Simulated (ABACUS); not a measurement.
# Band-structure run of RuSi (part 2 of 2)

RuSi (P2₁3, 8 atoms in the cell); Kohn-Sham DFT of a periodic cell, PBEsol, GBRV ultrasoft 1.5 PBEsol, no spin polarisation (ABACUS 3.10.1); cutoff 544.23 eV, fermi-dirac of 0.05 eV. The structure derives from a Materials Project entry. It belongs to a series of runs on one base structure; here: bands on the converged density.

Geometry of the input (Å; fractional positions):
```
4.7086  0.0000  0.0000
0.0000  4.7086  0.0000
0.0000  0.0000  4.7086
Ru 0.1294  0.1294  0.1294
Ru 0.3706  0.8706  0.6294
Ru 0.6294  0.3706  0.8706
Ru 0.8706  0.6294  0.3706
Si 0.8376  0.8376  0.8376
Si 0.6624  0.1624  0.3376
Si 0.3376  0.6624  0.1624
Si 0.1624  0.3376  0.6624
```

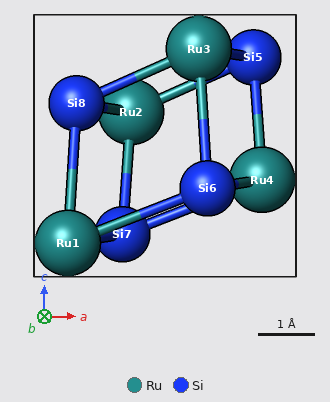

Figure 1. The structure (ball-and-stick view of the cell of the calculation, along the b axis; atoms are numbered from 1 in the order of the input).

**The program's output, continued**
```
 STATE ENERGY(eV) AND OCCUPATIONS    NSPIN == 1
 1/10 kpoint (Cartesian) = 0.0000 0.0000 0.0000 (2969 pws)
       1       -54.4924      0.0526316
       2       -54.4422      0.0526316
       3       -54.4422      0.0526316
       4       -54.4422      0.0526316
       5       -24.7541      0.0526316
       6       -24.7541      0.0526316
       7       -24.7541      0.0526316
       8       -24.5741      0.0526316
       9       -24.5741      0.0526316
      10       -24.5741      0.0526316
      11       -24.5740      0.0526316
      12       -24.4154      0.0526316
      13       -24.4154      0.0526316
      14       -24.3519      0.0526316
      15       -24.3519      0.0526316
      16       -24.3519      0.0526316
      17        5.64357      0.0526316
      18        9.78596      0.0526316
      19        9.78596      0.0526316
      20        9.78596      0.0526316
      21        12.7078      0.0526316
      22        12.7078      0.0526316
      23        12.7078      0.0526316
      24        13.5397      0.0526316
      25        13.6221      0.0526316
      26        13.6221      0.0526316
      27        13.6221      0.0526316
      28        14.4181      0.0526316
      29        14.4181      0.0526316
      30        14.4181      0.0526316
      31        14.4325      0.0526316
      32        14.4325      0.0526316
      33        15.7115      0.0526316
      34        15.7115      0.0526316
      35        15.7115      0.0526316
      36        17.6508      0.0526312
      37        17.6508      0.0526312
      38        17.6508      0.0526312
      39        17.8366      0.0526145
      40        17.8366      0.0526145
      41        19.1706    4.19358e-10
      42        19.1706    4.19358e-10
      43        19.1706    4.19358e-10
      44        21.3163    9.68092e-29
      45        21.3163    9.68092e-29
      46        21.3163    9.68091e-29
      47        22.6312    3.66842e-40
      48        22.6312    3.66842e-40
      49        23.5122    8.17260e-48
      50        23.5122    8.17258e-48
      51        23.5122    8.17254e-48
      52        23.7867    3.37359e-50
      53        25.2030    1.68482e-62
      54        25.2030    1.68482e-62

 2/10 kpoint (Cartesian) = 0.0000 0.017698 0.0000 (2982 pws)
       1       -54.4917      0.0526316
       2       -54.4459      0.0526316
       3       -54.4420      0.0526316
       4       -54.4394      0.0526316
       5       -24.7664      0.0526316
       6       -24.7553      0.0526316
       7       -24.7391      0.0526316
       8       -24.5913      0.0526316
       9       -24.5800      0.0526316
      10       -24.5731      0.0526316
      11       -24.5539      0.0526316
      12       -24.4148      0.0526316
      13       -24.4125      0.0526316
      14       -24.3554      0.0526316
      15       -24.3540      0.0526316
      16       -24.3496      0.0526316
      17        5.69375      0.0526316
      18        9.48109      0.0526316
      19        9.79456      0.0526316
      20        10.0511      0.0526316
      21        12.3489      0.0526316
      22        12.7483      0.0526316
      23        12.9890      0.0526316
      24        13.4483      0.0526316
      25        13.4642      0.0526316
      26        13.6366      0.0526316
      27        13.8858      0.0526316
      28        14.3393      0.0526316
      29        14.3546      0.0526316
      30        14.4421      0.0526316
      31        14.4981      0.0526316
      32        14.5231      0.0526316
      33        15.5495      0.0526316
      34        15.7377      0.0526316
      35        15.8851      0.0526316
      36        17.4380      0.0526316
      37        17.5288      0.0526315
      38        17.8062      0.0526223
      39        17.8344      0.0526152
      40        17.9072      0.0525615
      41        18.9626    2.68942e-08
      42        19.1357    8.43800e-10
      43        19.3928    4.92713e-12
      44        21.1608    2.17009e-27
      45        21.2941    1.50739e-28
      46        21.4293    1.01039e-29
      47        22.4979    5.27127e-39
      48        22.6369    3.27670e-40
      49        23.3821    1.10251e-46
      50        23.4105    6.24856e-47
      51        23.5564    3.37513e-48
      52        24.0491    1.77169e-52
      53        24.6135    2.22183e-57
      54        25.1153    9.71654e-62

 3/10 kpoint (Cartesian) = 0.0000 0.035396 0.0000 (3006 pws)
       1       -54.4898      0.0526316
       2       -54.4503      0.0526316
       3       -54.4414      0.0526316
       4       -54.4375      0.0526316
       5       -24.7756      0.0526316
       6       -24.7586      0.0526316
       7       -24.7220      0.0526316
       8       -24.6047      0.0526316
       9       -24.5904      0.0526316
      10       -24.5766      0.0526316
      11       -24.5316      0.0526316
      12       -24.4134      0.0526316
      13       -24.4049      0.0526316
      14       -24.3598      0.0526316
      15       -24.3597      0.0526316
      16       -24.3486      0.0526316
      17        5.84273      0.0526316
      18        9.12629      0.0526316
      19        9.82171      0.0526316
      20        10.2740      0.0526316
      21        11.9954      0.0526316
      22        12.8661      0.0526316
      23        13.1837      0.0526316
      24        13.2408      0.0526316
      25        13.3184      0.0526316
      26        13.7058      0.0526316
      27        14.2096      0.0526316
      28        14.2884      0.0526316
      29        14.3413      0.0526316
      30        14.4633      0.0526316
      31        14.5886      0.0526316
      32        14.5914      0.0526316
      33        15.4462      0.0526316
      34        15.8063      0.0526316
      35        16.0149      0.0526316
      36        17.2087      0.0526316
      37        17.2870      0.0526316
      38        17.7205      0.0526299
      39        17.8293      0.0526168
      40        18.0993      0.0495539
      41        18.7559    1.67878e-06
      42        19.0365    6.13539e-09
      43        19.6946    1.17794e-14
      44        21.0032    5.07068e-26
      45        21.2334    5.08198e-28
      46        21.4843    3.35818e-30
      47        22.1821    2.91892e-36
      48        22.6538    2.33296e-40
      49        23.1920    4.93818e-45
      50        23.3014    5.53706e-46
      51        23.6669    3.70042e-49
      52        24.3243    7.22375e-55
      53        24.3900    1.93954e-55
      54        24.8691    1.33787e-59

 4/10 kpoint (Cartesian) = 0.0000 0.053094 0.0000 (3006 pws)
       1       -54.4868      0.0526316
       2       -54.4554      0.0526316
       3       -54.4405      0.0526316
       4       -54.4364      0.0526316
       5       -24.7815      0.0526316
       6       -24.7637      0.0526316
       7       -24.7037      0.0526316
       8       -24.6136      0.0526316
       9       -24.6036      0.0526316
      10       -24.5835      0.0526316
      11       -24.5079      0.0526316
      12       -24.4122      0.0526316
      13       -24.3945      0.0526316
      14       -24.3684      0.0526316
      15       -24.3645      0.0526316
      16       -24.3494      0.0526316
      17        6.08568      0.0526316
      18        8.71402      0.0526316
      19        9.87100      0.0526316
      20        10.4218      0.0526316
      21        11.7422      0.0526316
      22        12.9269      0.0526316
      23        13.0738      0.0526316
      24        13.2252      0.0526316
      25        13.3595      0.0526316
      26        13.7702      0.0526316
      27        14.2465      0.0526316
      28        14.3125      0.0526316
      29        14.4584      0.0526316
      30        14.4742      0.0526316
      31        14.6832      0.0526316
      32        14.7978      0.0526316
      33        15.4025      0.0526316
      34        15.8584      0.0526316
      35        16.0703      0.0526316
      36        16.7959      0.0526316
      37        17.1821      0.0526316
      38        17.6002      0.0526314
      39        17.8352      0.0526150
      40        18.1257      0.0476180
      41        18.5993    3.84530e-05
      42        18.8873    1.21195e-07
      43        20.0182    1.82266e-17
      44        20.8771    6.30994e-25
      45        21.1204    4.86388e-27
      46        21.6239    2.05900e-31
      47        21.8125    4.73627e-33
      48        22.7033    8.67555e-41
      49        23.0742    5.20607e-44
      50        23.2842    7.80351e-46
      51        23.7989    2.64314e-50
      52        24.2058    7.72067e-54
      53        24.5265    1.26411e-56
      54        24.7452    1.59494e-58

 5/10 kpoint (Cartesian) = 0.0000 0.070793 0.0000 (3018 pws)
       1       -54.4827      0.0526316
       2       -54.4610      0.0526316
       3       -54.4393      0.0526316
       4       -54.4360      0.0526316
       5       -24.7840      0.0526316
       6       -24.7696      0.0526316
       7       -24.6850      0.0526316
       8       -24.6183      0.0526316
       9       -24.6178      0.0526316
      10       -24.5928      0.0526316
      11       -24.4840      0.0526316
      12       -24.4139      0.0526316
      13       -24.3834      0.0526316
      14       -24.3768      0.0526316
      15       -24.3696      0.0526316
      16       -24.3521      0.0526316
      17        6.41420      0.0526316
      18        8.25117      0.0526316
      19        9.94706      0.0526316
      20        10.4377      0.0526316
      21        11.6781      0.0526316
      22        12.6242      0.0526316
      23        13.2072      0.0526316
      24        13.2858      0.0526316
      25        13.5278      0.0526316
      26        13.7619      0.0526316
      27        14.2110      0.0526316
      28        14.3606      0.0526316
      29        14.4865      0.0526316
      30        14.4948      0.0526316
      31        14.8654      0.0526316
      32        15.0048      0.0526316
      33        15.4688      0.0526316
      34        15.7631      0.0526316
      35        16.0233      0.0526316
      36        16.4474      0.0526316
      37        17.1322      0.0526316
      38        17.4703      0.0526316
      39        17.8698      0.0525984
      40        18.0569      0.0512687
      41        18.5063    0.000245961
      42        18.7092    4.27178e-06
      43        20.1730    8.24624e-19
      44        20.8132    2.26679e-24
      45        20.9284    2.26560e-25
      46        21.4588    5.59509e-30
      47        22.0934    1.72206e-35
      48        22.8110    1.00560e-41
      49        23.0835    4.32675e-44
      50        23.3046    5.19646e-46
      51        23.8032    2.42630e-50
      52        24.3351    5.81576e-55
      53        24.3694    2.92897e-55
      54        24.6904    4.76616e-58

 6/10 kpoint (Cartesian) = 0.0000 0.088491 0.0000 (2994 pws)
       1       -54.4778      0.0526316
       2       -54.4667      0.0526316
       3       -54.4382      0.0526316
       4       -54.4363      0.0526316
       5       -24.7835      0.0526316
       6       -24.7755      0.0526316
       7       -24.6668      0.0526316
       8       -24.6336      0.0526316
       9       -24.6169      0.0526316
      10       -24.6028      0.0526316
      11       -24.4608      0.0526316
      12       -24.4230      0.0526316
      13       -24.3804      0.0526316
      14       -24.3746      0.0526316
      15       -24.3729      0.0526316
      16       -24.3569      0.0526316
      17        6.81565      0.0526316
      18        7.76048      0.0526316
      19        10.0532      0.0526316
      20        10.3326      0.0526316
      21        11.8031      0.0526316
      22        12.3181      0.0526316
      23        13.2627      0.0526316
      24        13.4310      0.0526316
      25        13.6693      0.0526316
      26        13.7160      0.0526316
      27        14.2351      0.0526316
      28        14.4106      0.0526316
      29        14.4942      0.0526316
      30        14.5043      0.0526316
      31        15.0073      0.0526316
      32        15.1080      0.0526316
      33        15.4899      0.0526316
      34        15.6551      0.0526316
      35        15.9067      0.0526316
      36        16.2422      0.0526316
      37        17.1593      0.0526316
      38        17.3485      0.0526316
      39        17.9348      0.0525100
      40        18.0135      0.0520509
      41        18.4419    0.000880936
      42        18.5373    0.000132693
      43        20.2596    1.45977e-19
      44        20.6751    3.58934e-23
      45        20.8327    1.53581e-24
      46        21.1614    2.14185e-27
      47        22.7585    2.87576e-41
      48        22.9527    5.91458e-43
      49        23.1100    2.54463e-44
      50        23.3475    2.20385e-46
      51        23.7261    1.13304e-49
      52        24.0410    2.08343e-52
      53        24.6682    7.43797e-58
      54        24.7642    1.08991e-58

[... levels at 4 further k points ...]

 --------------------------------------------
 !FINAL_ETOT_IS -11097.28204340541 eV
 --------------------------------------------

 Output bands in file: OUT.SiRu/BANDS_1.dat
```

**Standard output**
```
ABACUS v3.10.1

               Atomic-orbital Based Ab-initio Computation at UStc

 dft_functional readin is: pbesol
 dft_functional in pseudopot file is: PBEsol
 Please make sure this is what you need
 dft_functional readin is: pbesol
 dft_functional in pseudopot file is: PBEsol
 Please make sure this is what you need

%%%%%%%%%%%%%%%%%%%%%%%%%%%%%%%%%%%%%%%%%%%%%%%%%%%%%%%%%%%%%%%%%%%%%%%%%%%%%%%%%%%%%%%%%%%%%%%%%%%%%%%%%
 Warning: the number of valence electrons in pseudopotential > 8 for Ru: [Kr] 4d7 5s1
 Pseudopotentials with additional electrons can yield (more) accurate outcomes, but may be less efficient.
 If you're confident that your chosen pseudopotential is appropriate, you can safely ignore this warning.
%%%%%%%%%%%%%%%%%%%%%%%%%%%%%%%%%%%%%%%%%%%%%%%%%%%%%%%%%%%%%%%%%%%%%%%%%%%%%%%%%%%%%%%%%%%%%%%%%%%%%%%%%

 UNIFORM GRID DIM        : 36 * 36 * 36
 UNIFORM GRID DIM(BIG)   : 54 * 54 * 54
 UNIFORM GRID DIM(DENSE) : 54 * 54 * 54
 ---------------------------------------------------------
 ---------------------------------------------------------
 SPIN    KPOINTS         PROCESSORS  THREADS
 1       38              4           4
 ---------------------------------------------------------
 Use plane wave basis
 ---------------------------------------------------------
 ELEMENT NATOM       XC
 Ru      4
 Si      4
 ---------------------------------------------------------
 Initial plane wave basis and FFT box
 ---------------------------------------------------------
 -------------------------------------------
 NONSELF-CONSISTENT :
 -------------------------------------------
 START CHARGE      : file
 ITER       ETOT/eV          EDIFF/eV         DRHO     TIME/s
 DA1     -1.10972820e+04   0.00000000e+00   0.0000e+00  20.24
```
